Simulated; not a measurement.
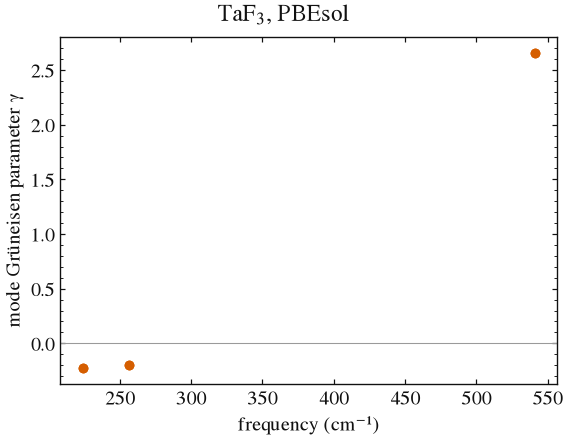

Plotted: mode Grüneisen parameters against frequency for TaF₃, space group Pm-3m (No. 221).

The given structure:
```xyz
4
Lattice="4.0807 0.0000 0.0000 0.0000 4.0807 0.0000 0.0000 0.0000 4.0807" Properties=species:S:1:pos:R:3 pbc="T T T"
Ta    0.0000    0.0000    0.0000
F     2.0404    0.0000    0.0000
F     0.0000    2.0404    0.0000
F     0.0000    0.0000    2.0404
```

How it was computed, with an electronic-structure code: mode Grüneisen parameters, minus d ln(frequency) over d ln(volume), from cells at 0.98 and 1.02 times the rest volume with shape and atoms relaxed, modes matched by rank; plane waves with PAW datasets, Γ-centred k mesh. Level: PBEsol, no spin polarisation.

```tsv
setting	value
wave cutoff	420 eV
k mesh	10×10×10
occupations	Fermi–Dirac
smearing width	0.15 eV
phonon method	linear response
q mesh	1×1×1
```

> What range do the mode Grüneisen parameters cover, and does any mode soften under pressure?

They run from −0.23 to 2.66; 6 of the 9 modes have negative values and soften under compression.

Caveats: metal sensitive to the k mesh.

Wall times: PBEsol single point (2 runs, 4 atoms), 3.9 to 4.1 s each; PBEsol cell relaxation (4 atoms), 32 s; PBEsol phonon run (3 runs), 1.7 to 2.2 min each. They ran on one thread of Arm Neoverse V1 or Arm Neoverse V2. The times give a sense of scale, and aren't a controlled comparison. The hosts were shared, and the program was a development build.
